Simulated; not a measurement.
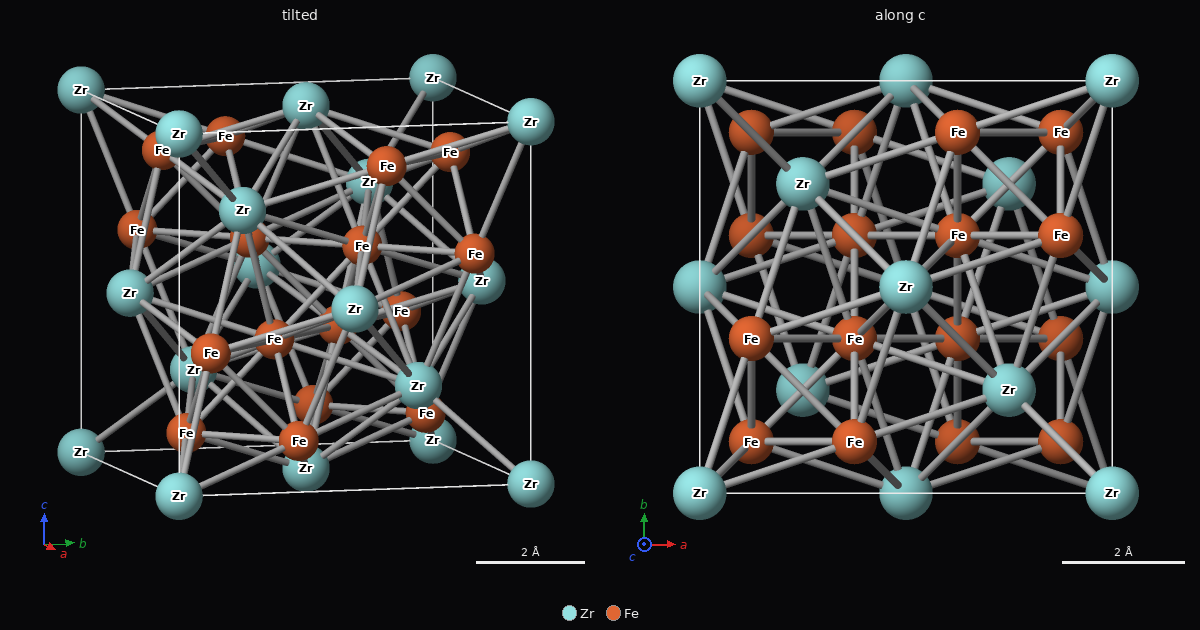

View slightly off an axis and along the c axis, drawn as a ball-and-stick model. Lines trace the edges of the conventional unit cell.

Unit-cell dimensions: a = 6.780 Å, b = 6.780 Å, c = 6.780 Å, α = 90.00°, β = 90.00°, γ = 90.00°.

Q: Work out the formula from the picture.

A: ZrFe2. The cell holds 8 Zr, 16 Fe, counting shared atoms by their share.

Q: Identify the structure type.

A: Cubic Laves phase (C15, MgCu₂ type).

Q: Describe the connectivity.

A: The bonds build a three-dimensional framework.

It goes back to a structure as deposited in the Crystallography Open Database. The cell was then strained or its atoms displaced on purpose. An electronic-structure calculation with the program was run on it.

At this level of theory the run's own cell isn't at rest (compressed, at 12 GPa), so its distances can differ from those at equilibrium, the more so the softer the solid.

Run time: the PBEsol single point behind this (6 atoms in its input) took 88 s on one thread of Arm Neoverse N1, with a peak memory of 0.62 GiB. The host was shared, so the time is rough. The program was a development build.
